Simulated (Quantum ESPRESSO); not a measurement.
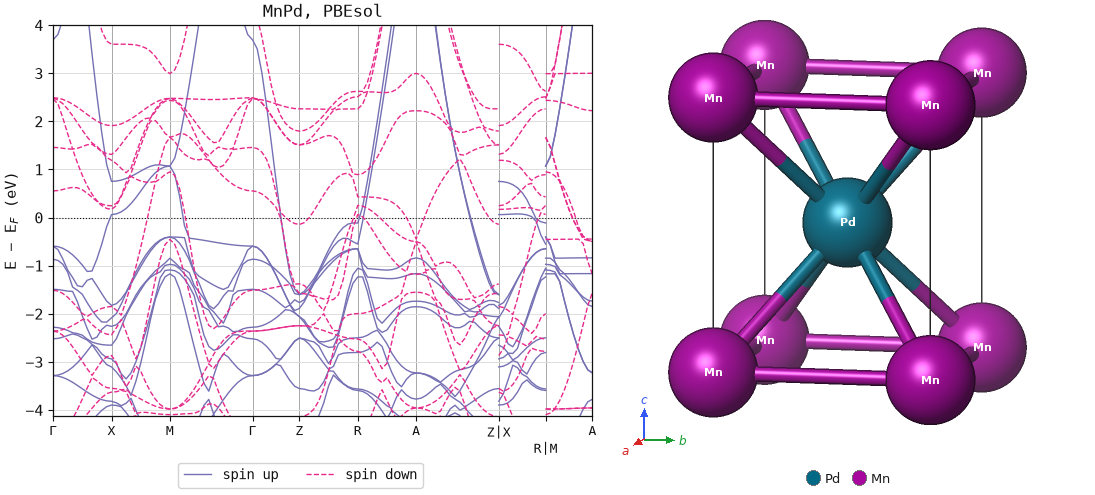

Band structure, beside the structure. Energies are counted from the Fermi level.

System: MnPd, space group P4/mmm, 2 atoms in the cell.

```cif
data_structure
_symmetry_space_group_name_H-M 'P4/mmm'
_symmetry_Int_Tables_number 123
_cell_length_a 2.8770
_cell_length_b 2.8770
_cell_length_c 3.5850
_cell_angle_alpha 90.000
_cell_angle_beta 90.000
_cell_angle_gamma 90.000
_cell_volume 29.67
loop_
_atom_site_label
_atom_site_type_symbol
_atom_site_symmetry_multiplicity
_atom_site_Wyckoff_symbol
_atom_site_fract_x
_atom_site_fract_y
_atom_site_fract_z
_atom_site_occupancy
Pd1 Pd 1 d 0.50000 0.50000 0.50000 1
Mn1 Mn 1 a 0.00000 0.00000 0.00000 1
```

Method: PBEsol, GBRV 1.5 PBEsol, collinear spin, ferromagnetic start, no spin-orbit coupling, 7×7×6 k mesh, 612 eV cutoff, Fermi-Dirac smearing of 0.05 eV (Quantum ESPRESSO).

Metal, semiconductor or insulator?

A metal: bands cross the Fermi level along this path.

Which levels at M lie nearest to the Fermi level?

At M the nearest levels lie 0.41 eV below and 0.95 eV above the Fermi level.

The run ends ferromagnetic, with 4.39 μB a cell. The k mesh is coarse. The magnetic state is the one that this start led to; another may lie lower. The cell is at −4 GPa in this functional. Bands are joined in order of energy, so crossings between the computed points show as kinks or gaps.

Timing: the Quantum ESPRESSO run behind this (2 atoms in its input) took 3.7 min on one thread of Arm Neoverse V1. The host was shared with other jobs, which can slow a run. Quantum ESPRESSO was version 7.5.
